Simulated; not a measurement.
C₄H: single-point calculation

The run: single-point calculation of C₄H (slab, 10 atoms in the cell). Method and program: DFT PBE+D3(BJ), scalar-relativistic, plane waves, PAW, PAW set soft_1, no spin polarisation.

The structure derives from an entry of the Crystallography Open Database. Figures and captions count atoms from 1; the log counts them from 0 in places.

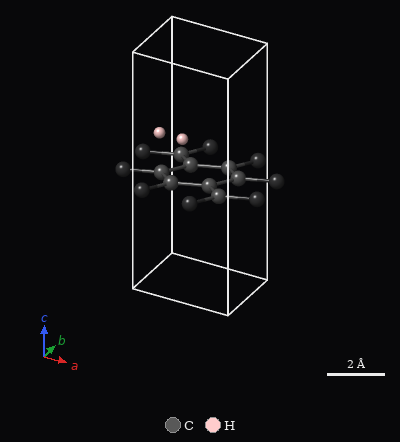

Fig. 1: The input geometry (ball-and-stick view of the cell of the calculation, with the vacuum cut short, seen slightly off an axis; neighbours outside the cell are drawn fainter). An atom can appear more than once, as a periodic image.

**Input file**
```yaml
crystal:
  lattice:
    - [4.9313048819, 0.0, 0.0]
    - [-2.4656524409, 4.2706353015, 0.0]
    - [0.0, 0.0, 18.0000331942]
  atoms:
    - { symbol: C, position: [0.3333333333, 0.1666666667, 0.2222236565] }
    - { symbol: C, position: [0.3333333333, 0.6666666667, 0.2222236565] }
    - { symbol: C, position: [0.8333333333, 0.1666666667, 0.2222236565] }
    - { symbol: C, position: [0.8333333333, 0.6666666667, 0.2222236565] }
    - { symbol: C, position: [0.1666666667, 0.3333333333, 0.2222218124] }
    - { symbol: C, position: [0.1666666667, 0.8333333333, 0.2222218124] }
    - { symbol: C, position: [0.6666666667, 0.3333333333, 0.2222218124] }
    - { symbol: C, position: [0.6666666667, 0.8333333333, 0.2222218124] }
    - { symbol: H, position: [0.2135881515, 0.1666666667, 0.3183345904] }
    - { symbol: H, position: [0.4530785152, 0.1666666667, 0.3183345904] }
basis:
  ecutwfc: 420
kpoints:
  mp_grid: { grid: [6, 6, 1] }
hamiltonian:
  xc: pbe
  pseudopotentials: { kind: paw, paw: { folder: soft_1 } }
  dispersion: d3bj
scf:
  occupations: { method: gaussian, width: 0.1 }
output:
  forces: true
  eigenvalues: true
  write_density: true
  write_potential: true
  elf: true
  volumetric_format: npy
efield:
  axis: 3
  dipole_correction: true
  ramp_width: 0.04
```

Run as:
```bash
dft run input.yaml --threads 1 --pin off --max-ram 3072MiB --backend cpu --events-out ev --progress --plain --runs-dir out
```

**The program's output**
```
Engine: dft, aarch64-unknown-linux-gnu
Pseudopotentials: kind: paw
Pseudopotential: C, paw, valence charge 4, recommended cutoff 420 eV (normal), [file]
Pseudopotential: H, paw, valence charge 1, recommended cutoff 420 eV (normal), [file]
Functional definition: PBE
  parameter kappa = 0.804
  parameter beta = 0.06672455060314922
  exchange = pbe_x(kappa = kappa, mu = beta*pi^2/3)
  correlation = pbe_c(beta = beta)
Crystal: 10 atoms, lattice volume = 379.077 Å³
Basis set: ecut = 420 eV, 7375 PW (Γ), exchange–correlation on 72×72×250 points (8 copies of the dense FFT grid, shifted against one another)
Bands: 27, of which v1, the nominal top of the filled ones, is band 17 counted from 1 (16 counted from 0)
Symmetry: 2 space group operations
Space group: Cm (ITA 8), of the structure as read, at distance tolerance 7.2e-5 Å
k-points: 13 of 36 (time reversal used)
Non-local potential: C, projectors of the file, l = 0: 2, l = 1: 2, l = 2: 1
Non-local potential: H, projectors of the file, l = 0: 2, l = 1: 1
PAW form: soft (Blöchl's): semilocal exchange-correlation on the pseudo side does not see the compensation charge
PAW one-centre angular grid: C, 110 points (default); XC on 64 Gauss nodes
PAW one-centre angular grid: H, 110 points (default); XC on 64 Gauss nodes
Initial wavefunctions: pseudopotential atomic-orbital guess
Functional: x = pbe(κ = 0.804, μ = 0.2195149727645171), c = pbe(β = 0.06672455060314922)
SCF iter   1: F=—  HF=-2041.598753 eV  |F-HF|=—  |Δ(HF+E_count)|=         —  Δρ=5.64e-2  dr2=1.12e1  ethr=3.10e-3  p=-0.000 e·Å  D=-2.13e-6 V/Å  ΔV_dip=0.00 eV  dr2_dipole=3.42e-3  V_vac-E_F(+/−)=8.10/8.10 eV  ⟨swp⟩=9.2  Hψ=2163  notcnv=0  defer=16
efield: sawtooth ramp at fractional position 0.7503 (placed from the atoms, in the widest stretch of the axis that holds none; the zero of the levels goes with the place), width 0.0400; the density the first Hamiltonian is built on has a dipole p = -0.000 e·Å; the dipole correction subtracts the counter field D = -2.13e-6 V/Å, which shifts the + side's vacuum level by +0.00 eV against the − side's; the planar-averaged density in the ramp window peaks in size at 1.5e-6 e/Å³
preconditioner: auto → Resta (q_TF=auto, 1.825 Å⁻¹)  ε∞=1.5  [insulator: Δε(μ)=0.816 eV  Ē_g=15.834 eV  σ=0.100 eV  W_gap=1.00  n_scr=52 (ndim 8)  ℏωp=11.1 eV  f_vac=0.715  D(μ)=0.00/eV (n_scr^D=0)  ε∞_Penn≈1.5  vacuum switching on, ρ_ref=1.8e-2 e/Å³]
SCF iter   2: F=—  HF=-2037.554207 eV  |F-HF|=—  |Δ(HF+E_count)|=    4.04e0  Δρ=2.32e-2  dr2=1.50e0  ethr=3.10e-3  p=0.037 e·Å  D=1.77e-2 V/Å  ΔV_dip=-0.32 eV  dr2_dipole=2.04e-2  V_vac-E_F(+/−)=5.58/5.89 eV  ⟨swp⟩=3.6  Hψ=909  notcnv=0  defer=57
SCF iter   3: F=—  HF=-2037.121523 eV  |F-HF|=—  |Δ(HF+E_count)|=   4.33e-1  Δρ=7.06e-3  dr2=3.09e-1  ethr=3.10e-3  p=-0.166 e·Å  D=-7.92e-2 V/Å  ΔV_dip=1.42 eV  dr2_dipole=2.11e-2  V_vac-E_F(+/−)=5.58/4.15 eV  ⟨swp⟩=3.2  Hψ=766  notcnv=0  defer=53
SCF iter   4: F=—  HF=-2037.047930 eV  |F-HF|=—  |Δ(HF+E_count)|=   7.36e-2  Δρ=2.45e-3  dr2=1.09e-2  ethr=9.10e-4  p=-0.086 e·Å  D=-4.11e-2 V/Å  ΔV_dip=0.74 eV  dr2_dipole=3.29e-4  V_vac-E_F(+/−)=5.17/4.43 eV  ⟨swp⟩=2.5  Hψ=546  notcnv=0  defer=53
SCF iter   5: F=—  HF=-2037.049173 eV  |F-HF|=—  |Δ(HF+E_count)|=   1.24e-3  Δρ=6.52e-4  dr2=1.04e-3  ethr=3.20e-5  p=-0.098 e·Å  D=-4.67e-2 V/Å  ΔV_dip=0.84 eV  dr2_dipole=1.50e-5  V_vac-E_F(+/−)=5.26/4.42 eV  ⟨swp⟩=3.2  Hψ=709  notcnv=0  defer=42
SCF iter   6: F=—  HF=-2037.049271 eV  |F-HF|=—  |Δ(HF+E_count)|=   9.76e-5  Δρ=1.94e-4  dr2=1.22e-4  ethr=3.07e-6  p=-0.101 e·Å  D=-4.80e-2 V/Å  ΔV_dip=0.86 eV  dr2_dipole=1.43e-7  V_vac-E_F(+/−)=5.28/4.41 eV  ⟨swp⟩=2.0  Hψ=498  notcnv=0  defer=42
SCF iter   7: F=—  HF=-2037.049295 eV  |F-HF|=—  |Δ(HF+E_count)|=   2.41e-5  Δρ=3.69e-5  dr2=3.69e-6  ethr=3.58e-7  p=-0.100 e·Å  D=-4.79e-2 V/Å  ΔV_dip=0.86 eV  dr2_dipole=7.43e-8  V_vac-E_F(+/−)=5.27/4.41 eV  ⟨swp⟩=2.0  Hψ=474  notcnv=0  defer=42
SCF iter   8: F=—  HF=-2037.049200 eV  |F-HF|=—  |Δ(HF+E_count)|=   9.53e-5  Δρ=9.72e-6  dr2=1.97e-7  ethr=1.09e-8  p=-0.100 e·Å  D=-4.79e-2 V/Å  ΔV_dip=0.86 eV  dr2_dipole=1.06e-9  V_vac-E_F(+/−)=5.27/4.41 eV  ⟨swp⟩=2.0  Hψ=538  notcnv=0  defer=42
SCF iter   9: F=-2037.049200 eV  HF=-2037.049200 eV  |F-HF|=5.85e-8  |Δ(HF+E_count)|=   3.18e-7  Δρ=3.46e-6  dr2=7.12e-8  ethr=2.94e-10  p=-0.100 e·Å  D=-4.78e-2 V/Å  ΔV_dip=0.86 eV  dr2_dipole=3.18e-9  V_vac-E_F(+/−)=5.27/4.41 eV  ⟨swp⟩=25.1  Hψ=3599  notcnv=0
SCF 1 converged in 9 iterations: F = -2037.049200 eV  dr2 = 7.12e-8
  greatest PAW one-centre occupation: 0.680 electrons in one spin orbital (limit 2), on the C atom at site 0 (counted from 0), in its partial waves of l = 0
```

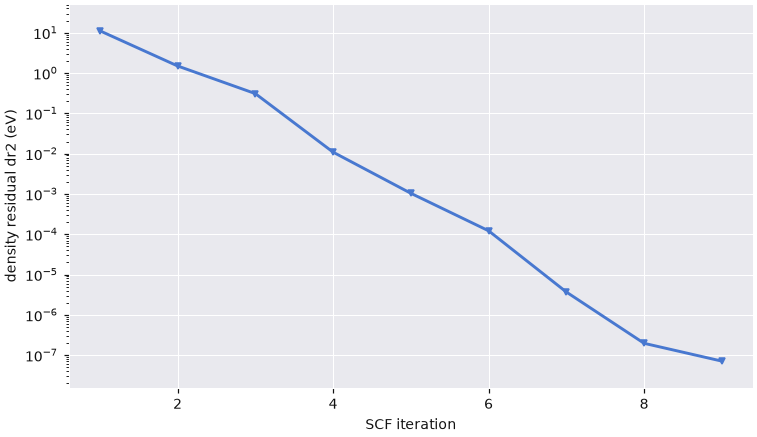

Fig. 2: Convergence of the self-consistent field: density residual dr2 against the SCF iteration. The residual falls at every step.

```
WARN: The output density's exchange-correlation potential varies sharply where the density is thin. Do not read a vacuum level from v_tot or v_xc, or from such a field of the output density. On a cell that repeats whose density bears no net charge and no dipole along the vacuum's axis use v_es (v_loc + v_h of the components); under efield.dipole_correction with no amplitude use v_es + v_field, which holds any external_charges[].barrier, or the levels of the report's work_function block, which leave it out; under a non-zero efield.amplitude the vacuum is tilted and has no level; on a cell that repeats and bears such a dipole with no correction it is tilted too, and efield.dipole_correction with no amplitude gives each side of its ramp a level where efield: is served; in a cell that repeats whose density bears a net charge (total_charge, or a fill off its count) it is curved and has none; of a slab under crystal.periodic whose density bears no net charge use v_es, which has a level on each side, short of where the two are joined; of another it falls or rises all the way out and has none; of a slab beside external_charges read slab_vacuum_level instead, which it has where they leave it neutral. The grid or the basis barely resolves most such structure, and the values can differ between equally converged runs; as a rule a tighter scf.convergence.dr2_threshold does not remove it. Where the density itself ripples (under the LDA too) a higher basis.ecutwfc lessens it. The files hold the spikes' plane waves up to the density's cutoff. Files: v_tot_of_output_density and the like, and their columns of v_z.tsv (output.write_potential); v_xc_of_output_density and the like, and their columns of v_comp_z.tsv (output.write_potential_components). Measured: with its Gaussian average of σ = 0.25 Å subtracted twice, the exchange-correlation potential is over 0.1 eV at 327 of the grid points where the equally averaged density (valence and model cores) is under 1e-3 e/Å³, and 0.252 eV at the most among them, at an averaged density of 4.6e-7 e/Å³. The input density's (outcome.potential() and, of a run that writes arrays, v_tot and v_xc) is over 0.1 eV, so measured, at 322 points of its own thin density, 0.250 eV at the most. See output.write_potential in the manual, Limitations
SCF converged after 9 iterations
Free energy (F): -2037.049200 eV
Harris-Foulkes:  -2037.049200 eV  (|F-HF|=5.85e-8)
Internal energy: -2037.049181 eV  (E = F + TS)
E sigma→0 (E₀):  -2037.049190 eV
Entropy (-TS):   -0.000020 eV (-0.002 meV/atom)
Fermi energy:    -2.530161 eV
Dipole field:    D = -0.047894 V/Å  (p = -0.100335 e·Å, saw-weighted, corrected)
Work function:   Φ+ = 5.2734 eV   Φ− = 4.4114 eV
Levels:          The Fermi level and band energies are counted from a zero that moves with the ramp; work functions are not
--- Per-component energies (eV) ---
  E_band       = -389.211686
  E_kinetic    = 733.111585
  E_local      = -12479.689539  (includes V_loc(G=0)·N_el)
  E_nonlocal   = 188.870428
  E_hartree    = 5858.781004
  E_xc         = -392.165494
  E_vxc        = -483.949430  (∫ρ·V_xc dr)
  E_paw        = -801.705065  (= ΣΔE_a)
  E_vpaw       = -63.880005  (= ΣTr[D̂ρ^β])
  E_aug_tail   = -0.001431  (compensation charges beyond the density's cutoff)
  E_efield     = 0.002403  (sawtooth field / dipole correction)
  E_vefield    = -1.238052  (∫n·V_field dr)
  E_ewald      = 4856.653230
  E_disp       = -0.906301  (pairwise vdW)
  E_smearing   = -0.000020  (= −TS)
  E_closure    = 0.000000  (closes the sum)
  Σ components = -2037.049200   (vs F -2037.049200, Δ=0.00e0)
--- Forces (eV/Å), atoms counted from 1 ---
  atom   1  C     -0.00000000    -0.17446401    -1.66321204
  atom   2  C     -0.13471802    -0.00898034    -0.00455023
  atom   3  C      0.00000000     0.04372517    -0.04352631
  atom   4  C      0.13471802    -0.00898034    -0.00455023
  atom   5  C     -0.30436295     0.24217300    -0.80690560
  atom   6  C     -0.00000000    -0.44852626    -0.97269772
  atom   7  C      0.30436295     0.24217300    -0.80690560
  atom   8  C     -0.00000000    -0.00762928     0.29968072
  atom   9  H      4.22585777     0.06025465     2.00158916
  atom  10  H     -4.22585777     0.06025465     2.00158916
  max |Σ_I F_I| component: 5.11e-4 eV/Å
--- Band table (eV; the first three rows and the last of 13) ---
  k-point 0: bands = ["-22.1881", "-17.0712", "-16.8813", "-16.8637", "-15.9141", "-15.8697", "-15.8581", "-10.9000", "-9.0871", "-9.0492", "-9.0054", "-6.8158", "-5.6618", "-5.6438", "-5.0989", "-4.9694", "-3.7282", "-1.6962", "-0.9904", "-0.8646", "1.3119", "2.3326", "2.6796", "2.7207", "3.7773", "4.4528", "4.7316"]
  k-point 1: bands = ["-22.0244", "-18.2090", "-17.3498", "-17.2963", "-15.2310", "-15.2212", "-14.3715", "-10.7317", "-9.5350", "-9.5278", "-8.8868", "-7.0795", "-6.2909", "-5.9998", "-5.4497", "-5.2360", "-3.8177", "-1.3703", "-0.6448", "0.1103", "1.5243", "2.5092", "2.5853", "2.8456", "3.9731", "4.5129", "4.8146"]
  k-point 2: bands = ["-21.5361", "-19.5971", "-17.7634", "-17.7200", "-14.0599", "-14.0559", "-12.2750", "-10.7029", "-10.6710", "-10.2452", "-8.4146", "-7.9992", "-7.7994", "-6.7919", "-5.9744", "-5.4663", "-3.8406", "-0.6943", "-0.1033", "2.0877", "2.2295", "2.2856", "2.8615", "3.4111", "4.3200", "4.7431", "4.9664"]
  k-point 12: bands = ["-21.0493", "-20.0785", "-19.1157", "-16.4727", "-14.5926", "-12.3125", "-12.1351", "-11.1478", "-10.1312", "-9.8099", "-9.0672", "-8.5707", "-8.2688", "-7.6655", "-7.0021", "-4.9141", "-3.3344", "-1.3270", "0.4830", "1.8286", "2.8912", "3.2253", "3.9918", "4.0338", "4.4228", "4.5319", "5.2909"]
```

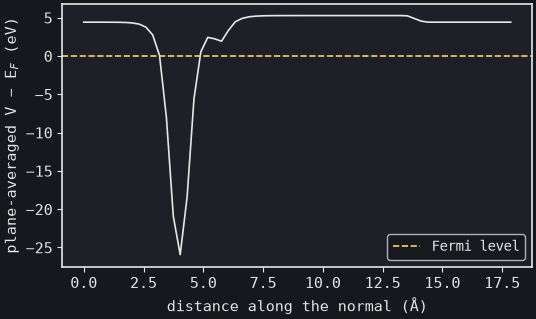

Fig. 3: Plane average of the electrostatic potential energy of an electron across the cell, from the Fermi level. The vacuum level lies 5.27 eV above the Fermi level on the upper side and 4.41 eV on the lower.

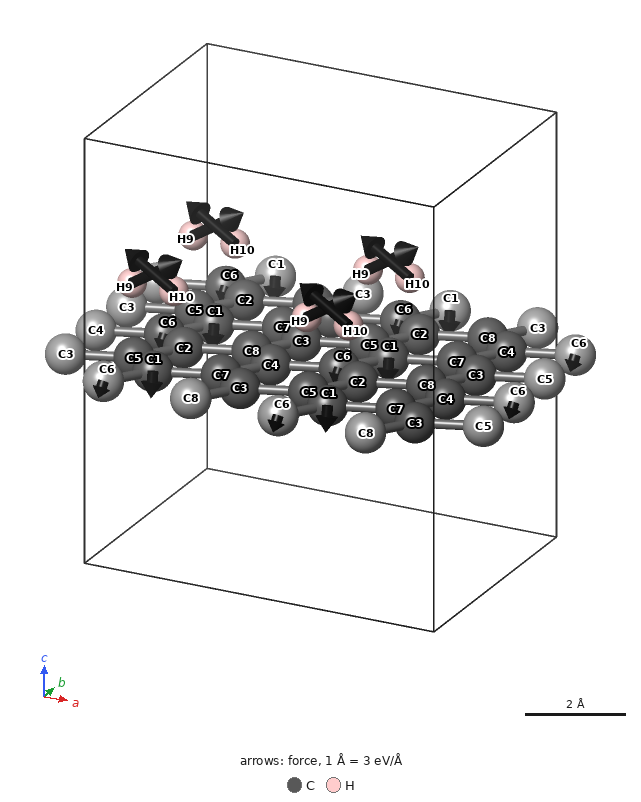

Fig. 4: Forces on the atoms as black arrows (ball-and-stick view of the 2 × 2 repeat of the cell, with the vacuum cut short, seen slightly off an axis; neighbours outside the cell are drawn fainter; atoms are numbered from 1 in the order of the input); the smallest are left out. The largest act on H9, H10 (4.68 eV/Å); C1 (1.67 eV/Å). The geometry is not a stationary point of this energy.

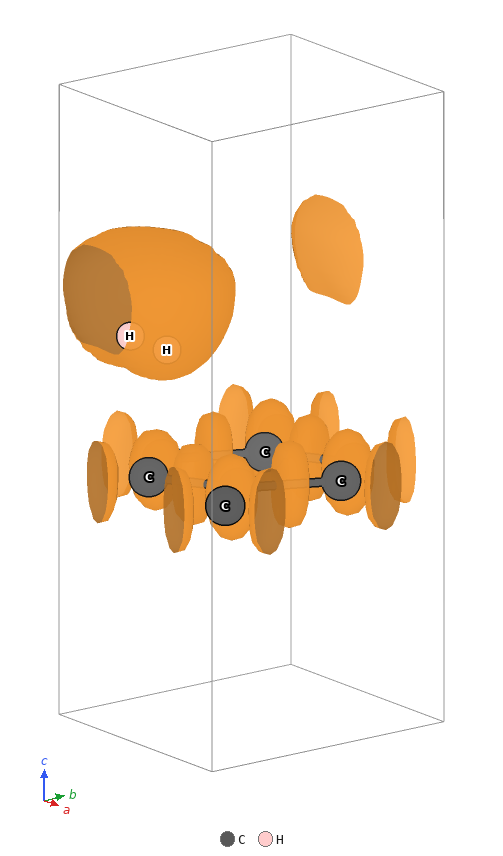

Fig. 5: Isosurface of the electron localisation function at 0.85 (orange), seen slightly off an axis. Only the valence region is drawn (cores and ρ < 0.01 e/Å³ removed). Sticks mark near contacts. Along the contacts the grid gives the following. C–C (1.42 Å): the ELF peaks at about 0.95 between the atoms (a covalent bond). The fields are those of the smooth PAW valence density.

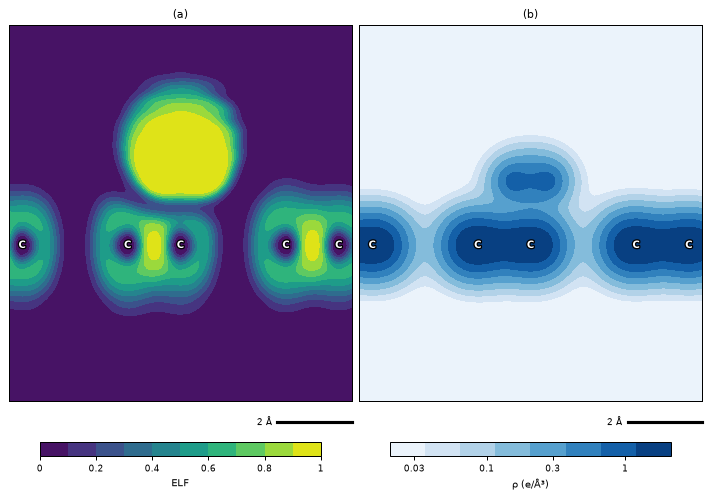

Fig. 6: (a) electron localisation function; (b) valence pseudo-density on the (110) plane of the calculation cell, a cut from vacuum to vacuum. C–C (1.42 Å): the density is about 2 e/Å³ at the midpoint, a local maximum along the line; the ELF peaks at about 0.95 between the atoms, which marks a shared electron pair. The density dies away to nearly zero in the vacuum.

**Summary**

| quantity | value |
| --- | --- |
| outcome | converged |
| electrons treated | 34 |
| free energy | −2037.0492 eV |
| vacuum level above the Fermi level, top face | 5.27 eV |
| vacuum level above the Fermi level, bottom face | 4.41 eV |
| Fermi energy | −2.530 eV |
| gap on the k-point mesh | 0.48 eV |
| vacuum level above the Fermi level (upper face) | 5.27 eV |
| largest force (length of the vector) | 4.676 eV/Å |
| hardware | 1 thread of Arm Neoverse V1, 24 GiB of memory available, shared host |
| wall time | 16 s |
| peak memory | 0.47 GiB |

Warnings of the run: the exchange-correlation potential is rough where the density is thin.
